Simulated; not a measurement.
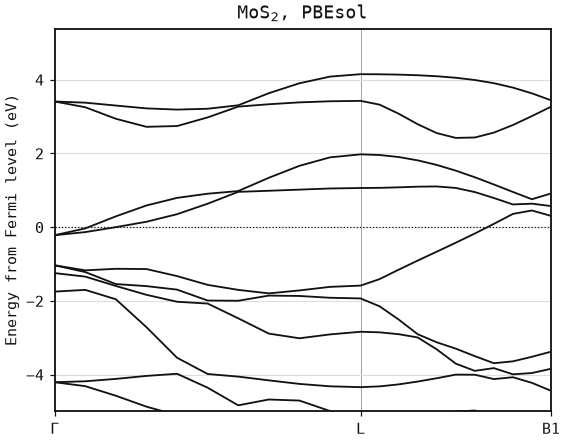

Band structure. Energies are counted from the Fermi level.

Input of the run:

```yaml
crystal:
  lattice:
    - [1.5855, 0.9153888518, 6.1149966667]
    - [-1.5855, 0.9153888518, 6.1149966667]
    - [0.0, -1.8307777036, 6.1149966667]
  atoms:
    - { symbol: Mo, position: [0.0, 0.0, 0.0] }
    - { symbol: S, position: [0.25, 0.25, 0.25] }
    - { symbol: S, position: [0.75, 0.75, 0.75] }
kpoints:
  mp_grid: { grid: [8, 8, 8] }
  band_path:
    path:
      - [0.0, 0.0, 0.0]
      - [0.5, 0.0, 0.0]
      - [0.5, 0.1816058731, -0.1816058731]
    npoints: 10
scf:
  occupations: { method: fermi_dirac, width: 0.05 }
hamiltonian:
  xc: pbesol
  pseudopotentials: { kind: all_electron, lapw: { basis_error: 0.002 } }
output:
  forces: true
  stress: true
  eigenvalues: true
```

System: MoS₂, space group R-3m, 3 atoms in the primitive cell.

Computed with an electronic-structure code: PBEsol, all-electron LAPW, no spin polarisation, no spin-orbit coupling, 8×8×8 k mesh, Fermi-Dirac smearing of 0.05 eV.

Is there a gap at the Fermi level?

A metal: 3 bands cross the Fermi level along this path.

Which levels at L lie nearest to the Fermi level?

At L the nearest levels lie 1.59 eV below and 1.06 eV above the Fermi level.

By band count a gap could open at this filling. What closes it?

The last band that the electron count would fill rises to 0.45 eV above the Fermi level between L and B1, leaving holes there, and the next band dips to 0.22 eV below it at Γ, holding electrons: an overlap of 0.67 eV.

On which lines of the path do bands cross the Fermi level?

Bands cross the Fermi level on every line of the path.

The cell's inner coordinates are idealised or old. Spin-orbit coupling is left out, which matters for Mo. The k mesh is thin for a metal, so its Fermi level is uncertain. The usual form of MoS2 is the layered 2H or 3R polytype. Bands are joined in order of energy, so crossings between the computed points show as kinks or gaps. In reduced coordinates of the cell that was run, L is (0.5, 0, 0) and B1 is (0.5, 0.182, −0.182).

Cost: the PBEsol band structure behind this (3 atoms in its input) took 15 s of wall time on 2 threads of Arm Neoverse V1, with a peak memory of 0.43 GiB. The command was `dft run input.yaml --threads 2 --pin off --max-ram 8192MiB --backend cpu --events-out ev --progress --plain --runs-dir out`. The host was shared, and the program was a development build.
